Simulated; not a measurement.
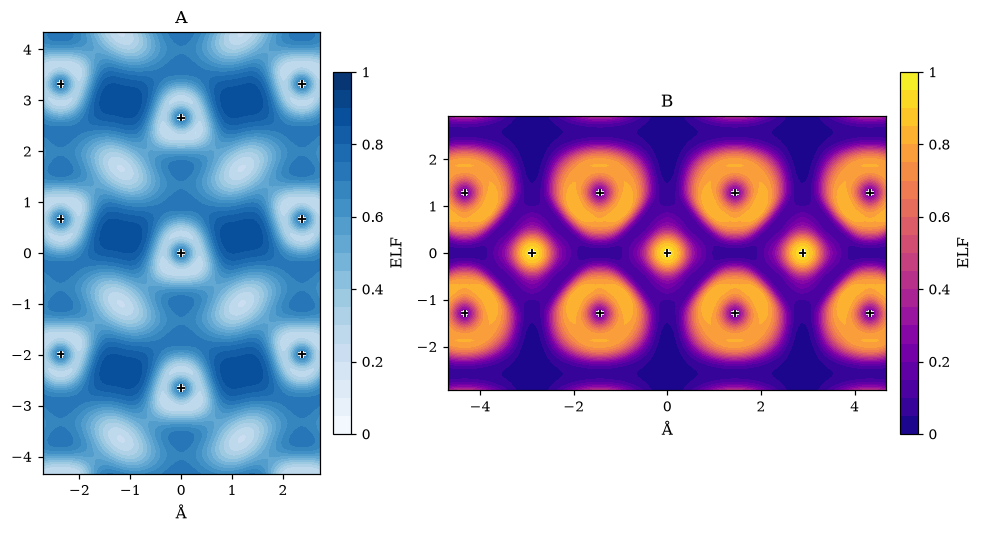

The electron localisation function of 2 systems, each on a plane through atoms (crosses mark nuclei in the plane).

The calculation used DFT r2SCAN, scalar-relativistic, plane waves, PAW.

System 1: CuO, the (100) plane of the cell of the magnetic structure. Space group Cccm; a cell that goes back to a database of computed crystals (as listed there, or changed since), not necessarily the ambient phase; spin-polarised.

```
Cu O
1.0
     2.03806   -2.04474    0.00000
     2.03806    2.04474    0.00000
     0.00000    0.00000    5.16112
Cu O
2 2
Direct
  0.00000 0.50000 0.00000
  0.50000 0.00000 0.50000
  0.50000 0.50000 0.25000
  0.50000 0.50000 0.75000
```

System 2: Si, the (010) plane of the conventional cell. Space group I4₁/amd; a cell that goes back to a database of computed crystals (as listed there, or changed since), not necessarily the ambient phase; computed pressure about 3 GPa in this cell.

```yaml
crystal:
  lattice:
    - [4.74274, 0.00000, 0.00000]
    - [0.00000, 4.74274, 0.00000]
    - [0.00000, 0.00000, 2.65853]
  atoms:
    - { symbol: Si, position: [0.50000, 0.00000, 0.25000] }
    - { symbol: Si, position: [0.00000, 0.50000, 0.75000] }
    - { symbol: Si, position: [0.00000, 0.00000, 0.50000] }
    - { symbol: Si, position: [0.50000, 0.50000, 0.00000] }
```

> Match each panel to its system.

Panel A is system 2, Si: the plane holds Si. Si–Si (2.46 Å): the ELF peaks at about 0.90 between the atoms. Panel B is system 1, CuO: the plane holds Cu and O. Cu–O (1.94 Å): the ELF peaks at about 0.85 in the valence shell of O, 0.6 Å from its nucleus, and is about 0.20 at the midpoint: no localised pair shows between them.

One of the runs behind this, the r2SCAN single point (2 atoms in its input), took 39 s of wall time on one thread of Intel Xeon Platinum 8259CL (Skylake/Cascade Lake), with a peak memory of 0.66 GiB. Command: `dft run input.yaml --threads 1 --pin off --max-ram 2560MiB --backend cpu --events-out ev --progress --plain --runs-dir out`. The host was shared, and the program was a development build.
